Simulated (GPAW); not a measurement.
# YbP (Fm-3m) in GPAW: a series of runs

Aim: see how the results for YbP move with the level of theory and the settings. Levels: PBE+D4, PBE+D3(BJ). Tasks: equation of state.

All numbers are computed with GPAW 26.7.0; they aren't measurements. Logs are shortened: lines on timing, memory, paths and dates and some standing lists are left out, and cuts for length are marked. The log counts tension as positive stress, the text compression.

### 1 The crystal as given

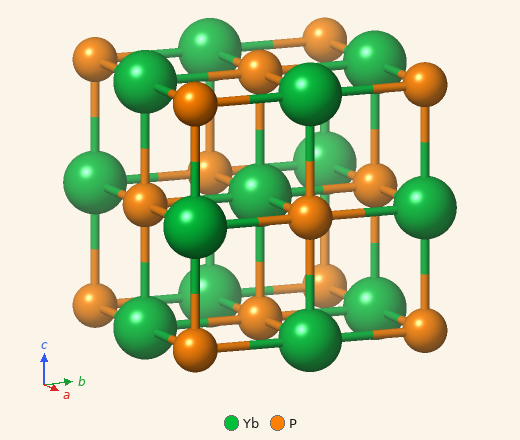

The structure, seen slightly off an axis (ytterbium green, phosphorus orange).

### 2 Equation of state, PBE+D4, collinear spin, ferromagnetic start

The input, run.py:

```python
import spglib
from ase import Atoms
from ase.calculators.mixing import SumCalculator
from ase.eos import EquationOfState
from ase.io import Trajectory, read
from ase.units import GPa
from dftd4.ase import DFTD4
from gpaw import GPAW, PW

atoms = read('YbP.cif')
cell, positions, numbers = spglib.find_primitive(
    (atoms.cell[:], atoms.get_scaled_positions(), atoms.numbers), symprec=1e-4)
atoms = Atoms(numbers, cell=cell, scaled_positions=positions, pbc=True)
atoms.set_initial_magnetic_moments([1.0, 0.0])

traj = Trajectory('eos.traj', 'w')
volumes, energies = [], []
for x in [0.94, 0.96, 0.98, 1.0, 1.02, 1.04, 1.06]:
    a = atoms.copy()
    a.set_cell(atoms.cell * x**(1 / 3), scale_atoms=True)
    calc = GPAW(mode=PW(800),
                xc='PBE',
                kpts={'size': (6, 6, 6), 'gamma': True},
                occupations={'name': 'fermi-dirac', 'width': 0.05},
                nbands=29,
                convergence={'density': 1e-05, 'energy': 1e-05},
                maxiter=150,
                txt=f'eos-{x:.2f}.txt')
    a.calc = SumCalculator([calc, DFTD4(method='pbe')])
    energies.append(a.get_potential_energy())
    volumes.append(a.get_volume())
    p = -a.get_stress()[:3].mean() / GPa
    calc.write(f'eos-{x:.2f}.gpw')
    traj.write(a)
    print(f'{x:.2f} {volumes[-1]:10.4f} A^3 {energies[-1]:14.6f} eV {p:9.3f} GPa', flush=True)

v0, e0, B = EquationOfState(volumes, energies, eos='birchmurnaghan').fit()
print(f'V0 = {v0:.4f} A^3, E0 = {e0:.6f} eV, B0 = {B / GPa:.2f} GPa')
```

The input, YbP.cif:

```cif
data_YbP
_cell_length_a 5.55150000
_cell_length_b 5.55150000
_cell_length_c 5.55150000
_cell_angle_alpha 90.00000000
_cell_angle_beta 90.00000000
_cell_angle_gamma 90.00000000
_space_group_name_H-M_alt 'Fm-3m'
_space_group_name_Hall '-F 4 2 3'
_space_group_IT_number 225
loop_
_space_group_symop_operation_xyz
'x,y,z'
'-x,-y,-z'
'-y,x,z'
'y,-x,-z'
'-x,-y,z'
'x,y,-z'
'y,-x,z'
'-y,x,-z'
'x,-y,-z'
'-x,y,z'
'-y,-x,-z'
'y,x,z'
'-x,y,-z'
'x,-y,z'
'y,x,-z'
'-y,-x,z'
'z,x,y'
'-z,-x,-y'
'z,-y,x'
'-z,y,-x'
'z,-x,-y'
'-z,x,y'
'z,y,-x'
'-z,-y,x'
'-z,x,-y'
'z,-x,y'
'-z,-y,-x'
'z,y,x'
'-z,-x,y'
'z,x,-y'
'-z,y,x'
'z,-y,-x'
'y,z,x'
'-y,-z,-x'
'x,z,-y'
'-x,-z,y'
'-y,z,-x'
'y,-z,x'
'-x,z,y'
'x,-z,-y'
'-y,-z,x'
'y,z,-x'
'-x,-z,-y'
'x,z,y'
'y,-z,-x'
'-y,z,x'
'x,-z,y'
'-x,z,-y'
'x,y+1/2,z+1/2'
'-x,-y+1/2,-z+1/2'
'-y,x+1/2,z+1/2'
'y,-x+1/2,-z+1/2'
[... 63 lines left out ...]
'-z+1/2,y,-x+1/2'
'z+1/2,-x,-y+1/2'
'-z+1/2,x,y+1/2'
'z+1/2,y,-x+1/2'
'-z+1/2,-y,x+1/2'
'-z+1/2,x,-y+1/2'
'z+1/2,-x,y+1/2'
'-z+1/2,-y,-x+1/2'
'z+1/2,y,x+1/2'
'-z+1/2,-x,y+1/2'
'z+1/2,x,-y+1/2'
'-z+1/2,y,x+1/2'
'z+1/2,-y,-x+1/2'
'y+1/2,z,x+1/2'
'-y+1/2,-z,-x+1/2'
'x+1/2,z,-y+1/2'
'-x+1/2,-z,y+1/2'
'-y+1/2,z,-x+1/2'
'y+1/2,-z,x+1/2'
'-x+1/2,z,y+1/2'
'x+1/2,-z,-y+1/2'
'-y+1/2,-z,x+1/2'
'y+1/2,z,-x+1/2'
'-x+1/2,-z,-y+1/2'
'x+1/2,z,y+1/2'
'y+1/2,-z,-x+1/2'
'-y+1/2,z,x+1/2'
'x+1/2,-z,y+1/2'
'-x+1/2,z,-y+1/2'
'x+1/2,y+1/2,z'
'-x+1/2,-y+1/2,-z'
'-y+1/2,x+1/2,z'
'y+1/2,-x+1/2,-z'
'-x+1/2,-y+1/2,z'
'x+1/2,y+1/2,-z'
'y+1/2,-x+1/2,z'
'-y+1/2,x+1/2,-z'
'x+1/2,-y+1/2,-z'
'-x+1/2,y+1/2,z'
'-y+1/2,-x+1/2,-z'
'y+1/2,x+1/2,z'
'-x+1/2,y+1/2,-z'
'x+1/2,-y+1/2,z'
'y+1/2,x+1/2,-z'
'-y+1/2,-x+1/2,z'
'z+1/2,x+1/2,y'
'-z+1/2,-x+1/2,-y'
'z+1/2,-y+1/2,x'
'-z+1/2,y+1/2,-x'
'z+1/2,-x+1/2,-y'
'-z+1/2,x+1/2,y'
'z+1/2,y+1/2,-x'
'-z+1/2,-y+1/2,x'
'-z+1/2,x+1/2,-y'
'z+1/2,-x+1/2,y'
'-z+1/2,-y+1/2,-x'
'z+1/2,y+1/2,x'
'-z+1/2,-x+1/2,y'
'z+1/2,x+1/2,-y'
'-z+1/2,y+1/2,x'
'z+1/2,-y+1/2,-x'
'y+1/2,z+1/2,x'
'-y+1/2,-z+1/2,-x'
'x+1/2,z+1/2,-y'
'-x+1/2,-z+1/2,y'
'-y+1/2,z+1/2,-x'
'y+1/2,-z+1/2,x'
'-x+1/2,z+1/2,y'
'x+1/2,-z+1/2,-y'
'-y+1/2,-z+1/2,x'
'y+1/2,z+1/2,-x'
'-x+1/2,-z+1/2,-y'
'x+1/2,z+1/2,y'
'y+1/2,-z+1/2,-x'
'-y+1/2,z+1/2,x'
'x+1/2,-z+1/2,y'
'-x+1/2,z+1/2,-y'
loop_
_atom_site_label
_atom_site_type_symbol
_atom_site_symmetry_multiplicity
_atom_site_Wyckoff_symbol
_atom_site_fract_x
_atom_site_fract_y
_atom_site_fract_z
_atom_site_occupancy
Yb1 Yb 4 b 0.5000000000 0.0000000000 0.0000000000 1
P1 P 4 a 0.0000000000 0.0000000000 0.0000000000 1
```

Potentials or basis: GPAW PAW data sets (gpaw-data 1.2.1), pw.

Command:

```bash
$ OMP_NUM_THREADS=1 python run.py
```

The log of the run:

```text
__  _  _
 | _ |_)|_||  |
 |__||  | ||/\| - 26.7.0

Input parameters:
  mode=PW(ecut=800.0),
  convergence={'density': 1e-05, 'energy': 1e-05},
  kpts=MonkhorstPack(size=(6, 6, 6), gamma=True),
  maxiter=150,
  nbands=29,
  occupations=Occupations(name='fermi-dirac', width=0.05),
  xc=XC(name='PBE')

Diagonalizing LCAO Hamiltonian
Converting LCAO to pw mode

                Yb

       P

Atoms  # Å, Bohr magnetons
|   | symbol |        x |        y |        z |    initial magnetic moments |
|---|--------|----------|----------|----------|-----------------------------|
| 0 |     Yb | 2.738235 | 2.738235 | 2.738235 | ( 0.0000,  0.0000,  1.0000) |
| 1 |      P | 0.000000 | 0.000000 | 0.000000 | ( 0.0000,  0.0000,  0.0000) |

Unit cell  # Å
| periodic |        x |        y |        z |  lengths |    angles |
|----------|----------|----------|----------|----------|-----------|
|      yes | 0.000000 | 2.738235 | 2.738235 | 3.872449 | 60.000000 |
|      yes | 2.738235 | 0.000000 | 2.738235 | 3.872449 | 60.000000 |
|      yes | 2.738235 | 2.738235 | 0.000000 | 3.872449 | 60.000000 |

Number of symmetries: 48
Symmetry operations  # r_c * U_cc + t_c -> r_c
|    | kind |            matrix            |
|----|------|------------------------------|
|  0 |  σ   |  1, 0, 0,  1, 0,-1,  1,-1, 0 |
|  1 |  C2  |  1, 0, 0,  1,-1, 0,  1, 0,-1 |
|  2 |  E   |  1, 0, 0,  0, 1, 0,  0, 0, 1 |
|  3 |  σ   |  1, 0, 0,  0, 0, 1,  0, 1, 0 |
|  4 |  C4  |  1, 0,-1,  1, 0, 0,  1,-1, 0 |
|  5 |  S6  |  1, 0,-1,  1,-1, 0,  1, 0, 0 |
|  6 |  σ   |  1, 0,-1,  0, 1,-1,  0, 0,-1 |
|  7 |  C3  |  1, 0,-1,  0, 0,-1,  0, 1,-1 |
|  8 |  S6  |  1,-1, 0,  1, 0, 0,  1, 0,-1 |
|  9 |  C4  |  1,-1, 0,  1, 0,-1,  1, 0, 0 |
| 10 |  C3  |  1,-1, 0,  0,-1, 1,  0,-1, 0 |
| 11 |  σ   |  1,-1, 0,  0,-1, 0,  0,-1, 1 |
| 12 |  σ   |  0, 1, 0,  1, 0, 0,  0, 0, 1 |
| 13 |  C4  |  0, 1, 0,  0, 1,-1, -1, 1, 0 |
| 14 |  C3  |  0, 1, 0,  0, 0, 1,  1, 0, 0 |
| 15 |  S6  |  0, 1, 0, -1, 1, 0,  0, 1,-1 |
| 16 |  C2  |  0, 1,-1,  1, 0,-1,  0, 0,-1 |
| 17 |  σ   |  0, 1,-1,  0, 1, 0, -1, 1, 0 |
| 18 |  S4  |  0, 1,-1,  0, 0,-1,  1, 0,-1 |
| 19 |  C4  |  0, 1,-1, -1, 1, 0,  0, 1, 0 |
| 20 |  C3  |  0, 0, 1,  1, 0, 0,  0, 1, 0 |
| 21 |  σ   |  0, 0, 1,  0, 1, 0,  1, 0, 0 |
| 22 |  S6  |  0, 0, 1,  0,-1, 1, -1, 0, 1 |
| 23 |  C4  |  0, 0, 1, -1, 0, 1,  0,-1, 1 |
| 24 |  S4  |  0, 0,-1,  1, 0,-1,  0, 1,-1 |
| 25 |  C3  |  0, 0,-1,  0, 1,-1,  1, 0,-1 |
| 26 |  C2  |  0, 0,-1,  0,-1, 0, -1, 0, 0 |
| 27 |  S6  |  0, 0,-1, -1, 0, 0,  0,-1, 0 |
| 28 |  S4  |  0,-1, 1,  1,-1, 0,  0,-1, 0 |
| 29 |  C4  |  0,-1, 1,  0, 0, 1, -1, 0, 1 |
| 30 |  C2  |  0,-1, 1,  0,-1, 0,  1,-1, 0 |
| 31 |  σ   |  0,-1, 1, -1, 0, 1,  0, 0, 1 |
| 32 |  C3  |  0,-1, 0,  1,-1, 0,  0,-1, 1 |
| 33 |  S6  |  0,-1, 0,  0, 0,-1, -1, 0, 0 |
| 34 |  S4  |  0,-1, 0,  0,-1, 1,  1,-1, 0 |
| 35 |  C2  |  0,-1, 0, -1, 0, 0,  0, 0,-1 |
| 36 |  C2  | -1, 1, 0,  0, 1, 0,  0, 1,-1 |
| 37 |  S6  | -1, 1, 0,  0, 1,-1,  0, 1, 0 |
| 38 |  S4  | -1, 1, 0, -1, 0, 1, -1, 0, 0 |
| 39 |  C3  | -1, 1, 0, -1, 0, 0, -1, 0, 1 |
| 40 |  S6  | -1, 0, 1,  0, 0, 1,  0,-1, 1 |
| 41 |  C2  | -1, 0, 1,  0,-1, 1,  0, 0, 1 |
| 42 |  C3  | -1, 0, 1, -1, 1, 0, -1, 0, 0 |
| 43 |  S4  | -1, 0, 1, -1, 0, 0, -1, 1, 0 |
| 44 |  C2  | -1, 0, 0,  0, 0,-1,  0,-1, 0 |
| 45 |  i   | -1, 0, 0,  0,-1, 0,  0, 0,-1 |
| 46 |  σ   | -1, 0, 0, -1, 1, 0, -1, 0, 1 |
| 47 |  C2  | -1, 0, 0, -1, 0, 1, -1, 1, 0 |

BZ-sampling:
  Number of BZ points: 216
  Number of IBZ points: 16

  Monkhorst-Pack size: [6, 6, 6]
  Monkhorst-Pack shift: [0.08333333333333333, 0.08333333333333333, 0.08333333333333333]

K-points  # in reciprocal-cell coordinates
|     |                                coordinates |     weight |
|-----|--------------------------------------------|------------|
|   0 | (  0.00000000,   0.00000000,   0.00000000) | 0.00462963 |
|   1 | (  0.16666667,   0.16666667,   0.00000000) | 0.02777778 |
|   2 | (  0.16666667,   0.16666667,   0.16666667) | 0.03703704 |
|   3 | (  0.33333333,   0.16666667,   0.16666667) | 0.05555556 |
|   4 | (  0.33333333,   0.33333333,  -0.33333333) | 0.05555556 |
|   5 | (  0.33333333,   0.33333333,   0.00000000) | 0.02777778 |
|   6 | (  0.33333333,   0.33333333,   0.16666667) | 0.11111111 |
|   7 | (  0.33333333,   0.33333333,   0.33333333) | 0.03703704 |
|   8 | (  0.50000000,   0.33333333,  -0.33333333) | 0.11111111 |
|   9 | (  0.50000000,   0.33333333,  -0.16666667) | 0.05555556 |
| ... |                                            |            |
|  15 | (  0.50000000,   0.50000000,   0.50000000) | 0.01851852 |

Plane wave coefficients: 2126
Cutoff: 800.0 eV

Spin-components: 2 (collinear spins)
Bands:           29
Projectors:      13
Spin-degeneracy: 1
Datatype:        complex128

Parallelization:
  kpt:    1
  domain: 1
  band:   1

Density:
  Valence electrons: 29.0
  Components: 2
  Grid points: [27 27 27]
  Charge: 0.0  # |e|

Potential:
  Grid points: [27 27 27]

species:
  Yb:
    name:    Ytterbium
    Z:       70.0
    valence: 24
    core:    46
    charge:  0.0  # [|e|]
    compensation charges:
      type: gauss
      rc: 0.35  # [Å]
      lmax: 2
    cutoffs:
      filter: 1.17  # [Å]
      core: 1.64  # [Å]
    projectors
    | kind |    occ | energy [eV] | rcut [Å] |
    |------|--------|-------------|----------|
    |   5s |  2.000 |     -54.928 |    1.164 |
    |   6s |  2.000 |      -3.920 |    1.164 |
    |   5p |  6.000 |     -27.426 |    1.164 |
    |   6p |  0.000 |      -1.107 |    1.164 |
    |   5d |  0.000 |      -0.667 |    1.164 |
    |   4f | 14.000 |      -3.009 |    1.164 |
    |    d |        |      26.544 |    1.164 |
    |    f |        |      24.202 |    1.164 |

    Using partial waves for Yb as LCAO basis

  P:
    name:    Phosphorus
    Z:       15.0
    valence: 5
    core:    10
    charge:  0.0  # [|e|]
    compensation charges:
      type: gauss
      rc: 0.30  # [Å]
      lmax: 2
    cutoffs:
      filter: 1.69  # [Å]
      core: 1.81  # [Å]
    projectors
    | kind |    occ | energy [eV] | rcut [Å] |
    |------|--------|-------------|----------|
    |   3s |  2.000 |     -13.968 |    0.953 |
    |   3p |  3.000 |      -5.506 |    0.953 |
    |    s |        |      13.244 |    0.953 |
    |    p |        |      21.705 |    0.953 |
    |    d |        |       0.000 |    0.953 |

    Using partial waves for P as LCAO basis

Reference energy: -391888.186300  # eV

eigensolver:
  PPCG
  Converge bands: occupied
  niter=2

density mixing:
  MSR1-Mixer
  Pratt-step length: 0.05
  Maximum mixing coefficient: 0.75
  Old densities: 10
  SVD Regularization: 0.005
  Good broyden scale: 1.0
  Trust region scale: 1.0
  Backstep threshold: 4.0
  History deletion threshold: 6.0
  Fourier metric: weight=20.0, sigma=0.015

occupation numbers:
  Fermi-Dirac:
    width: 0.0500  # eV

poisson solver:
  ecut: 6400.0  # eV

xc functional:
  name: PBE with 2 nearest neighbor stencil

convergence criteria:
- Maximum integral of absolute [dens]ity change: 1e-05 electrons / valence electron
- Maximum [total energy] change in last 3 cyles: 1e-05 eV / valence electron
- Maximum integral of absolute [eigenst]ate change: 4e-08 eV^2 / valence electron
maximum number of iterations: 150

SCF iterations
|iter     | |      energy | eigst |  dens |  magmom |
|---------|-|-------------|-------|-------|---------|
|iter:   1| |  -13.154605 | -0.18 |       |  +0.8300|
|iter:   2| |  -11.513473 | -2.04 | -0.98 |  +0.7930|
|iter:   3| |  -14.492146 | -0.45 | -1.04 |  +0.4112|
|iter:   4| |   -8.853451 | -0.83 | -0.68 |  +0.5026|
|iter:   5| |   -9.179697 | -1.76 | -1.50 |  +0.2786|
|iter:   6| |   -8.891906 | -2.54 | -1.31 |  +0.2275|
|iter:   7| |   -8.921630 | -2.20 | -1.77 |  +0.2715|
|iter:   8| |   -8.935133 | -3.76 | -1.58 |  +0.2906|
|iter:   9| |   -8.907373 | -2.21 | -1.55 |  +0.2305|
|iter:  10| |   -8.848256 | -2.56 | -1.64 |  +0.1912|
|iter:  11| |   -8.868725 | -3.60 | -1.96 |  +0.1877|
|iter:  12| |   -8.837953 | -3.45 | -1.81 |  +0.1783|
|iter:  13| |   -8.837227 | -4.65 | -2.35 |  +0.1651|
|iter:  14| |   -8.837774 | -5.54 | -2.50 |  +0.1338|
|iter:  15| |   -8.838955 | -5.66 | -2.62 |  +0.0863|
|iter:  16| |   -8.839395 | -5.02 | -2.67 |  +0.0350|
|iter:  17| |   -8.839720 | -5.50 | -2.80 |  -0.0104|
|iter:  18| |   -8.839984 | -5.64 | -3.07 |  -0.0060|
|iter:  19| |   -8.839981c| -7.33 | -3.80 |  +0.0005|
|iter:  20| |   -8.839967c| -7.66c| -4.20 |  +0.0001|
|iter:  21| |   -8.839966c| -7.98c| -4.83 |  -0.0001|
|iter:  22| |   -8.839967c| -9.00c| -5.44c|  -0.0000|

Converged in 22 steps
Energy contributions relative to reference atoms: (reference = -391888.186300)

Energy contributions:
  Kinetic:         -56.758688
  Coulomb:          52.484719
  Zero:              0.763769
  External:          0.000000
  Xc:               -5.318885
  Entropy:          -0.021763
  Spinorbit:         0.000000
  ----------------------------
  Free energy:      -8.850848
  Extrapolated:     -8.839967

dipole moment: (-14.810188, -14.810188, -14.810188)  # |e|*Ang

Total magnetic moment: (0.000000, 0.000000, -0.000021)

Local magnetic moments
|        x |        y |         z |
|----------|----------|-----------|
| 0.000000 | 0.000000 | -0.000006 |  # Yb   0
| 0.000000 | 0.000000 | -0.000003 |  # P    1

Fermi level: 7.814
Eigenvalues  # (at kpt = [0.000, 0.000, 0.000])
| band index |      eig [eV] | occ [0-1] |      eig [eV] | occ [0-1] |
|------------|---------------|-----------|---------------|-----------|
|          0 |       -42.918 |     1.000 |       -42.918 |     1.000 |
|        ... |               |           |               |           |
|          4 |        -2.712 |     1.000 |        -2.712 |     1.000 |
|          5 |         6.991 |     1.000 |         6.991 |     1.000 |
|          6 |         6.991 |     1.000 |         6.991 |     1.000 |
|          7 |         6.991 |     1.000 |         6.991 |     1.000 |
|          8 |         7.394 |     1.000 |         7.394 |     1.000 |
|          9 |         7.467 |     0.999 |         7.467 |     0.999 |
[... 8 lines left out ...]
|         18 |        11.635 |     0.000 |        11.635 |     0.000 |
|         19 |        11.635 |     0.000 |        11.635 |     0.000 |
|        ... |               |           |               |           |
|         28 |        28.670 |     0.000 |        28.670 |     0.000 |

No gap
No difference between direct/indirect transitions

Stress tensor  # eV/Ang^3
|         x |         y |         z |
|-----------|-----------|-----------|
| -0.042836 | -0.000000 |  0.000000 |
| -0.000000 | -0.042836 | -0.000000 |
|  0.000000 | -0.000000 | -0.042836 |

# Writing to eos-0.96.gpw (mode='')
```

Wall time 9.2 min (1 thread of AMD EPYC 7R43 (Zen 3), shared host); peak memory 0.6 GiB.

Results:

| Quantity | Value |
| --- | --- |
| Equilibrium volume | 21.59 Å³/atom |
| Bulk modulus | 72 GPa |
| Pressure derivative of the bulk modulus | 4.1 |

Energy against volume, from the lowest point:
| volume (Å³/atom) | energy (meV/atom) |
| --- | --- |
| 20.103 | 25.40 |
| 20.531 | 12.21 |
| 20.959 | 3.90 |
| 21.387 | 0.00 |
| 21.814 | 0.07 |
| 22.242 | 3.77 |
| 22.670 | 10.69 |

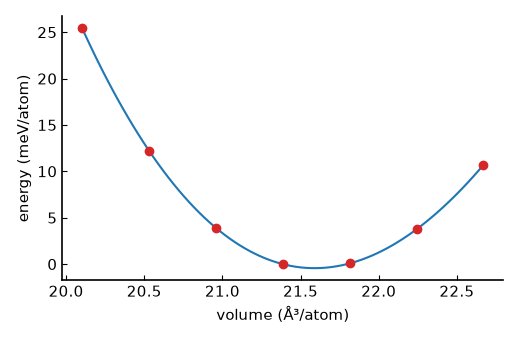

The points and the Birch-Murnaghan fit.

Caveat: one-centre terms of the f shell are cut off; spin-orbit coupling is left out, which moves the levels of the heavy elements; without U or exact exchange the open f shell lies at the Fermi level, which spoils levels, moments and volumes. The state reached can hang on the start; a lower one may exist.

### 3 Equation of state, PBE+D3(BJ), collinear spin, ferromagnetic start

Edit run.py of step 2 so:

```diff
@@ -6,3 +6,3 @@
 from ase.units import GPa
-from dftd4.ase import DFTD4
+from dftd3.ase import DFTD3
 from gpaw import GPAW, PW
@@ -28,3 +28,3 @@
                 txt=f'eos-{x:.2f}.txt')
-    a.calc = SumCalculator([calc, DFTD4(method='pbe')])
+    a.calc = SumCalculator([calc, DFTD3(method='pbe', damping='d3bj')])
     energies.append(a.get_potential_energy())
```

YbP.cif is that of step 2.

Potentials or basis: GPAW PAW data sets (gpaw-data 1.2.1), pw.

Command:

```bash
$ OMP_NUM_THREADS=1 python run.py
```

Run time: 9.2 min. Hardware: 1 thread of AMD EPYC 7R43 (Zen 3), shared host; peak memory 0.59 GiB.

The run converged. Its results:

```yaml
Equilibrium_volume: 21.41 Å³/atom
Bulk_modulus: 73 GPa
Pressure_derivative_of_the_bulk_modulus: 4.1
```

Energy against volume, from the lowest point:
```tsv
volume (Å³/atom)	energy (meV/atom)
20.103	20.09
20.531	8.77
20.959	2.23
21.387	0.00
21.814	1.65
22.242	6.86
22.670	15.22
```

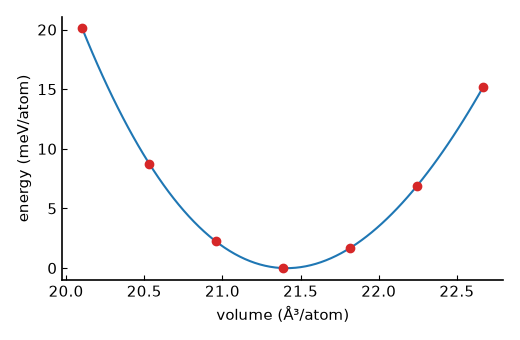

Energy against volume with the fitted curve.

Caveat: one-centre terms of the f shell are cut off; spin-orbit coupling is left out, which moves the levels of the heavy elements; without U or exact exchange the open f shell lies at the Fermi level, which spoils levels, moments and volumes.
